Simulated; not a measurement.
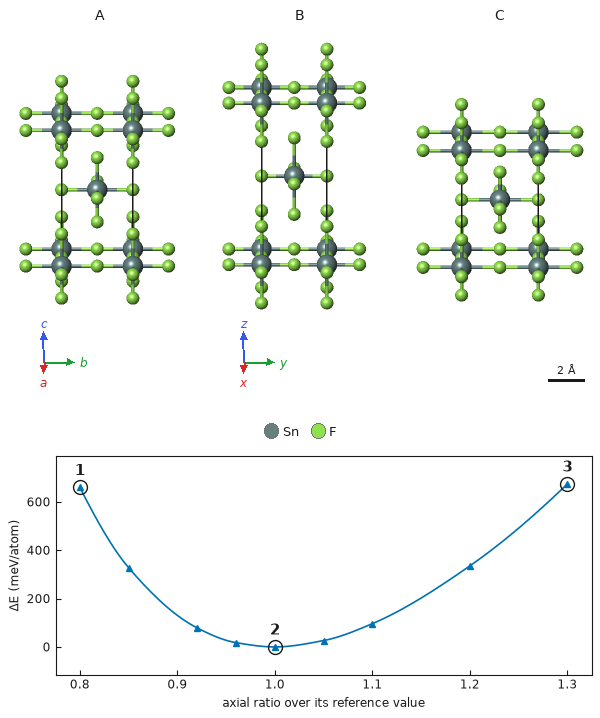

Crystalline SnF4 (I4/mmm): the ratio of the cell's length along z to its lengths across, counted as 1 for the reference, is changed at fixed volume (a c/a path), with the atoms kept at their fractional coordinates. x, y and z are the Cartesian axes of the input. The frames are shuffled; the numbered points of the plot belong to them. The picture is a ball-and-stick view of the conventional cell (2 times the calculation's cell), seen along the a axis, with a slight tilt. Lengths and directions refer to the drawn axes.

Computed with DFT r2SCAN, scalar-relativistic, plane waves, PAW. (plane-wave cutoff 500 eV; k-point mesh 10 × 10 × 10; occupations gaussian; smearing width 0.05 eV; no spin polarisation). Energies (free energies at the smearing named) are counted from the cell as listed in its source, which wasn't relaxed.

Q: Which frame belongs to which numbered point?

A: Point 1 is frame C (the relative ratio 0.80, 660 meV/atom); 2 is frame A (the relative ratio 1.00, 0 meV/atom); 3 is frame B (the relative ratio 1.30, 674 meV/atom). The lowest computed point lies at the relative ratio 1.00 (0 meV/atom). The end points stand at 660 meV/atom (0.80) and 674 meV/atom (1.30). The unrelaxed reference is under a pressure of 2.1 GPa. The distortion keeps the space group I4/mmm. At the relative ratio 1.30 the cell of the drawing goes a 4.050 → 3.711 Å, b 4.050 → 3.711 Å, c 7.930 → 9.446 Å.

Cost: 9 of the runs behind this (r2SCAN single point; inputs of 5 atoms) took 28 to 44 s of wall time each (median 29 s), on one thread of Arm Neoverse V1. Launch command: `dft run input.yaml --threads 1 --pin off --max-ram 2560MiB --backend cpu --events-out ev --progress --plain --runs-dir out`. The hosts were shared, so the times are rough. The program was a development build.
